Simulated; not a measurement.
# TiPt (Pm-3m): convergence with k mesh

Aim: find how far k mesh must go before the results for TiPt settle, at r2SCAN. This setting moves, with any that are tied to it; all else stays.

Everything below comes from runs of the program. Logs are shortened: lines on timing, memory, paths and dates and some standing lists are left out, and cuts for length are marked.

### 1 The structure

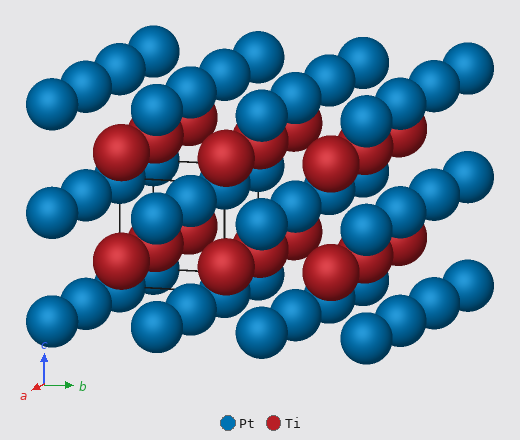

The structure, seen slightly off an axis (platinum blue, titanium red).

### 2 With k mesh 3 × 3 × 3

The input, input.yaml:

```yaml
crystal:
  lattice:
    - [3.192, 0.0, 0.0]
    - [0.0, 3.192, 0.0]
    - [0.0, 0.0, 3.192]
  atoms:
    - { symbol: Pt, position: [0.0, 0.0, 0.0] }
    - { symbol: Ti, position: [0.5, 0.5, 0.5] }
hamiltonian:
  xc: r2scan
  pseudopotentials: { kind: paw }
kpoints:
  mp_grid: { grid: [3, 3, 3] }
scf:
  occupations: { method: fermi_dirac, width: 0.1 }
output:
  forces: true
  stress: true
  eigenvalues: true
```

Potentials or basis: built-in PAW.

On the command line:

```
dft run input.yaml --threads 2 --pin off --max-ram 5632MiB --backend cpu --events-out ev --progress --plain --runs-dir out
```

Standard output:

```text
Warning: RAYON_NUM_THREADS=2 ignored (pool sized by the plan → 2); use --threads N
Engine: dft, x86_64-unknown-linux-gnu
Pseudopotentials: kind: paw
Pseudopotential: Pt, paw, valence charge 18, recommended cutoff 500 eV (meta_gga), Pt.paw
Pseudopotential: Ti, paw, valence charge 12, recommended cutoff 500 eV (meta_gga), Ti.paw
Functional definition: r2SCAN
  parameter k0 = 0.174
  parameter k1 = 0.065
  parameter a1 = 4.9479
  exchange = r2scan_x(k0 = k0, k1 = k1, a1 = a1)
  correlation = r2scan_c
Crystal: 2 atoms, lattice volume = 32.523 Å³
Basis set: ecut = 500 eV, 799 PW (Γ), exchange–correlation on 96×96×96 points (64 copies of the dense FFT grid, shifted against one another)
Bands: 19, of which v1, the nominal top of the filled ones, is band 15 counted from 1 (14 counted from 0)
Symmetry: 48 space group operations
Space group: Pm-3m (ITA 221), of the structure as read, at distance tolerance 3.2e-5 Å
k-points: 4 of 27
Non-local potential: Pt, projectors of the file, l = 0: 3, l = 1: 2, l = 2: 2, l = 3: 1
Non-local potential: Ti, projectors of the file, l = 0: 3, l = 1: 2, l = 2: 3, l = 3: 1
PAW form: soft (Blöchl's): semilocal exchange-correlation on the pseudo side does not see the compensation charge
PAW frozen core: Pt, regenerated for the run's functional (the file was generated under x = pbe(κ = 0.804, μ = 0.2195149727645171), c = pbe(β = 0.06672455060314922))
PAW frozen core: Ti, regenerated for the run's functional (the file was generated under x = pbe(κ = 0.804, μ = 0.2195149727645171), c = pbe(β = 0.06672455060314922))
PAW one-centre angular grid: Pt, 590 points (default); XC on 160 Gauss nodes
PAW one-centre angular grid: Ti, 590 points (default); XC on 160 Gauss nodes
Initial density: superposition of atomic densities (neutral atoms: chi_scale 0, normalization atom), corrected by the library's trained network
Initial wavefunctions: pseudopotential atomic-orbital guess
Functional: x = r2scan, c = r2scan; τ floored in thin density (d = 2e-4 eV/Å³)
SCF iter   1: F=—  HF=-15042.806448 eV  |F-HF|=—  |Δ(HF+E_count)|=         —  Δρ=1.08e-2  dr2=3.14e-2  dr2_τ=1.91e-2  ethr=1.77e-3  ⟨swp⟩=4.5  Hψ=294  notcnv=0
preconditioner: auto → none  [insulator: Δε(μ)=0.306 eV  Ē_g=5.427 eV  σ=0.100 eV  W_gap=0.61  n_scr=6 (ndim 8)  ℏωp=24.4 eV  f_vac=0.000  D(μ)=4.61/eV (n_scr^D=80)  ε∞_Penn≈21.2]
SCF iter   2: F=—  HF=-15042.854811 eV  |F-HF|=—  |Δ(HF+E_count)|=   4.84e-2  Δρ=1.38e-2  dr2=9.33e-2  dr2_τ=9.96e-3  ethr=1.05e-4  ⟨swp⟩=2.2  Hψ=158  notcnv=0
SCF iter   3: F=—  HF=-15042.842661 eV  |F-HF|=—  |Δ(HF+E_count)|=   1.22e-2  Δρ=4.47e-3  dr2=5.91e-3  dr2_τ=4.86e-4  ethr=1.05e-4  ⟨swp⟩=2.0  Hψ=120  notcnv=0
SCF iter   4: F=—  HF=-15042.842501 eV  |F-HF|=—  |Δ(HF+E_count)|=   1.60e-4  Δρ=8.11e-4  dr2=9.24e-5  dr2_τ=2.47e-5  ethr=1.97e-5  ⟨swp⟩=1.2  Hψ=94  notcnv=0
SCF iter   5: F=—  HF=-15042.842540 eV  |F-HF|=—  |Δ(HF+E_count)|=   3.87e-5  Δρ=1.77e-4  dr2=8.08e-6  dr2_τ=7.13e-7  ethr=3.08e-7  ⟨swp⟩=2.0  Hψ=104  notcnv=0
SCF iter   6: F=—  HF=-15042.842541 eV  |F-HF|=—  |Δ(HF+E_count)|=   8.81e-7  Δρ=5.14e-5  dr2=4.51e-7  dr2_τ=1.03e-7  ethr=2.69e-8  ⟨swp⟩=2.5  Hψ=112  notcnv=0
SCF iter   7: F=-15042.842541 eV  HF=-15042.842541 eV  |F-HF|=2.96e-8  |Δ(HF+E_count)|=   3.13e-7  Δρ=1.30e-5  dr2=7.56e-8  dr2_τ=5.10e-9  ethr=3.33e-10  ⟨swp⟩=5.0  Hψ=313  notcnv=0
SCF 1 converged in 7 iterations: F = -15042.842541 eV  dr2 = 7.56e-8
SCF converged after 7 iterations
Free energy (F): -15042.842541 eV
Harris-Foulkes:  -15042.842541 eV  (|F-HF|=2.96e-8)
Internal energy: -15042.704963 eV  (E = F + TS)
E sigma→0 (E₀):  -15042.773752 eV
Entropy (-TS):   -0.137578 eV (-68.789 meV/atom)
Fermi energy:    18.526302 eV
--- Per-component energies (eV) ---
  E_band       = -361.726977
  E_kinetic    = 910.176184
  E_local      = -2446.786631  (includes V_loc(G=0)·N_el)
  E_nonlocal   = 208.349136
  E_hartree    = 942.955372
  E_xc         = -343.822439
  E_vxc        = -472.205534  (∫ρ·V_xc dr)
  E_paw        = -10536.587350  (= ΣΔE_a)
  E_vpaw       = -478.453726  (= ΣTr[D̂ρ^β])
  E_aug_tail   = 0.000240  (compensation charges beyond the density's cutoff)
  E_vtau       = 31.294333  (kinetic-family band-sum trace: ∫τ·v_τ [+ j·A + Jᵃ·Aᵃ] dr)
  E_ewald      = -3776.504524
  E_core_change = -0.484952  (= ΣΔE_core)
  E_smearing   = -0.137578  (= −TS)
  E_closure    = -0.000000  (closes the sum)
  Σ components = -15042.842541   (vs F -15042.842541, Δ=0.00e0)
--- Forces (eV/Å), atoms counted from 1 ---
  atom   1  Pt    -0.00000000     0.00000000    -0.00000000
  atom   2  Ti     0.00000000    -0.00000000     0.00000000
  max |Σ_I F_I| component: 4.38e-29 eV/Å
--- Stress (GPa, compression-positive) ---
       -7.270052       0.000000       0.000000
        0.000000      -7.270052       0.000000
        0.000000       0.000000      -7.270052
  P = ⅓ Tr σ = -7.2701 GPa (-72.701 kbar)
--- Band table (eV) ---
  k-point 0: bands = ["-82.7356", "-41.3112", "-36.3175", "-36.3175", "-36.3175", "-16.4341", "-16.4341", "-16.4341", "9.2229", "12.4066", "12.4066", "15.0985", "15.0985", "15.0985", "19.3125", "19.3125", "20.9129", "20.9129", "20.9129"]
  k-point 1: bands = ["-82.7344", "-41.3042", "-36.3542", "-36.3136", "-36.3136", "-16.5606", "-16.4293", "-16.4293", "11.0571", "13.0682", "13.6046", "14.7347", "14.7347", "15.4609", "18.1327", "18.7829", "19.1880", "19.1880", "20.3071"]
  k-point 2: bands = ["-82.7333", "-41.2926", "-36.3564", "-36.3534", "-36.3101", "-16.5447", "-16.5343", "-16.4184", "11.9548", "12.8667", "14.1732", "14.5082", "14.7598", "15.0703", "18.4248", "19.1904", "19.2242", "20.0609", "21.0301"]
  k-point 3: bands = ["-82.7321", "-41.2815", "-36.3518", "-36.3518", "-36.3515", "-16.5311", "-16.5311", "-16.5295", "13.1236", "13.5973", "13.5973", "14.3701", "14.7955", "14.7955", "18.4218", "18.4218", "20.3734", "20.3734", "22.0957"]
```

It took 1.4 s on 2 threads of AMD EPYC (Zen 3), shared host; peak memory 0.36 GiB.

Results:

```
Free energy            : -15042.8425 eV
Pressure               : -7.3 GPa
Band gap on the k mesh : none (metal or under the smearing width)
```

### 3 With k mesh 4 × 4 × 4

input.yaml, as its differences from that of step 2:

```diff
@@ -12,3 +12,3 @@
 kpoints:
-  mp_grid: { grid: [3, 3, 3] }
+  mp_grid: { grid: [4, 4, 4] }
 scf:
```

Potentials or basis: built-in PAW.

On the command line:

```
dft run input.yaml --threads 2 --pin off --max-ram 5632MiB --backend cpu --events-out ev --progress --plain --runs-dir out
```

It took 1.6 s on 2 threads of AMD EPYC (Zen 3), shared host; peak memory 0.37 GiB.

What came out:

```
Free energy            : -15042.9572 eV
Pressure               : -5.2 GPa
Band gap on the k mesh : none (metal or under the smearing width)
```

### 4 With k mesh 5 × 5 × 5

input.yaml, as its differences from that of step 3:

```diff
@@ -12,3 +12,3 @@
 kpoints:
-  mp_grid: { grid: [4, 4, 4] }
+  mp_grid: { grid: [5, 5, 5] }
 scf:
```

On the command line:

```
dft run input.yaml --threads 2 --pin off --max-ram 5632MiB --backend cpu --events-out ev --progress --plain --runs-dir out
```

It took 2.1 s on 2 threads of AMD EPYC (Zen 3), shared host; peak memory 0.37 GiB.

Results:

```yaml
Free_energy: -15042.7813 eV
Pressure: -4.0 GPa
Band_gap_on_the_k_mesh: none (metal or under the smearing width)
```

### 5 With k mesh 6 × 6 × 6

input.yaml, as its differences from that of step 4:

```diff
@@ -12,3 +12,3 @@
 kpoints:
-  mp_grid: { grid: [5, 5, 5] }
+  mp_grid: { grid: [6, 6, 6] }
 scf:
```

On the command line:

```
dft run input.yaml --threads 2 --pin off --max-ram 5632MiB --backend cpu --events-out ev --progress --plain --runs-dir out
```

Run time: 2.1 s. Hardware: 2 threads of AMD EPYC (Zen 3), shared host; peak memory 0.38 GiB.

What came out:

| Item | Value |
| --- | --- |
| Free energy | -15042.8854 eV |
| Pressure | -5.7 GPa |
| Band gap on the k mesh | none (metal or under the smearing width) |

### 6 With k mesh 8 × 8 × 8

input.yaml, as its differences from that of step 5:

```diff
@@ -12,3 +12,3 @@
 kpoints:
-  mp_grid: { grid: [6, 6, 6] }
+  mp_grid: { grid: [8, 8, 8] }
 scf:
```

Potentials or basis: built-in PAW.

On the command line:

```
dft run input.yaml --threads 2 --pin off --max-ram 5632MiB --backend cpu --events-out ev --progress --plain --runs-dir out
```

It took 3.1 s on 2 threads of AMD EPYC (Zen 3), shared host; peak memory 0.4 GiB.

It converged, with:

```yaml
Free_energy: -15042.8632 eV
Pressure: -5.2 GPa
Band_gap_on_the_k_mesh: none (metal or under the smearing width)
```

### 7 With k mesh 9 × 9 × 9

input.yaml, as its differences from that of step 6:

```diff
@@ -12,3 +12,3 @@
 kpoints:
-  mp_grid: { grid: [8, 8, 8] }
+  mp_grid: { grid: [9, 9, 9] }
 scf:
```

On the command line:

```
dft run input.yaml --threads 2 --pin off --max-ram 5632MiB --backend cpu --events-out ev --progress --plain --runs-dir out
```

Run time: 2.8 s. Hardware: 2 threads of AMD EPYC (Zen 3), shared host; peak memory 0.4 GiB.

Results (log left out):

| Item | Value |
| --- | --- |
| Free energy | -15042.8718 eV |
| Pressure | -5.3 GPa |
| Band gap on the k mesh | none (metal or under the smearing width) |

### 8 With k mesh 11 × 11 × 11

input.yaml, as its differences from that of step 7:

```diff
@@ -12,3 +12,3 @@
 kpoints:
-  mp_grid: { grid: [9, 9, 9] }
+  mp_grid: { grid: [11, 11, 11] }
 scf:
```

On the command line:

```
dft run input.yaml --threads 2 --pin off --max-ram 5632MiB --backend cpu --events-out ev --progress --plain --runs-dir out
```

Wall time 4.4 s (2 threads of AMD EPYC (Zen 3), shared host); peak memory 0.42 GiB.

It converged, with:

* Free energy: -15042.8667 eV
* Pressure: -5.3 GPa
* Band gap on the k mesh: none (metal or under the smearing width)

### 9 With k mesh 14 × 14 × 14

input.yaml, as its differences from that of step 8:

```diff
@@ -12,3 +12,3 @@
 kpoints:
-  mp_grid: { grid: [11, 11, 11] }
+  mp_grid: { grid: [14, 14, 14] }
 scf:
```

Potentials or basis: built-in PAW.

On the command line:

```
dft run input.yaml --threads 2 --pin off --max-ram 5632MiB --backend cpu --events-out ev --progress --plain --runs-dir out
```

Run time: 8.2 s. Hardware: 2 threads of AMD EPYC (Zen 3), shared host; peak memory 0.46 GiB.

Results (log left out):

```yaml
Free_energy: -15042.8691 eV
Pressure: -5.3 GPa
Band_gap_on_the_k_mesh: none (metal or under the smearing width)
```

### 10 Result

```
      k mesh  energy less the tightest run, at zero smearing (meV/atom)  pressure (GPa)  SCF cycles  CPU time (s)  peak memory (GiB)
   3 × 3 × 3                                                      24.93           -7.27           7           2.5               0.36
   4 × 4 × 4                                                     -40.44           -5.18           8           2.8               0.37
   5 × 5 × 5                                                      50.18           -4.01           9           3.6               0.37
   6 × 6 × 6                                                      -4.38           -5.74           7           3.6               0.38
   8 × 8 × 8                                                       4.27           -5.22           9           5.7                0.4
   9 × 9 × 9                                                      -1.02           -5.31           8           4.9                0.4
11 × 11 × 11                                                       2.26           -5.29           8           7.9               0.42
14 × 14 × 14                                                       0.00           -5.28           8            15               0.46
```

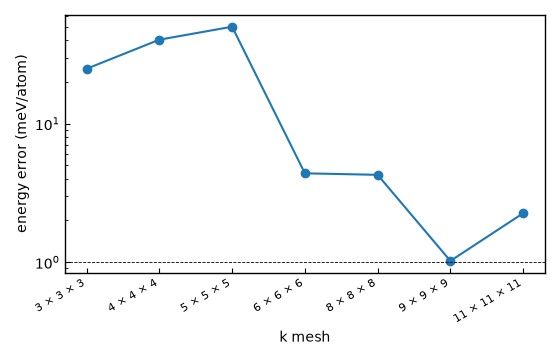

Size of the energy error against the tightest run, which is left out; errors under 0.01 meV/atom are drawn at 0.01, and the dashed line marks 1 meV/atom.

Against the tightest run, the pressure stays within 0.1 GPa from 8 × 8 × 8 on. Not settled before the last step: the energy (to 1 meV/atom). Meshes of other sizes hit other points, so gaps and Fermi surfaces needn't settle smoothly. The tightest run that finished is the yardstick and may itself not be fully converged.
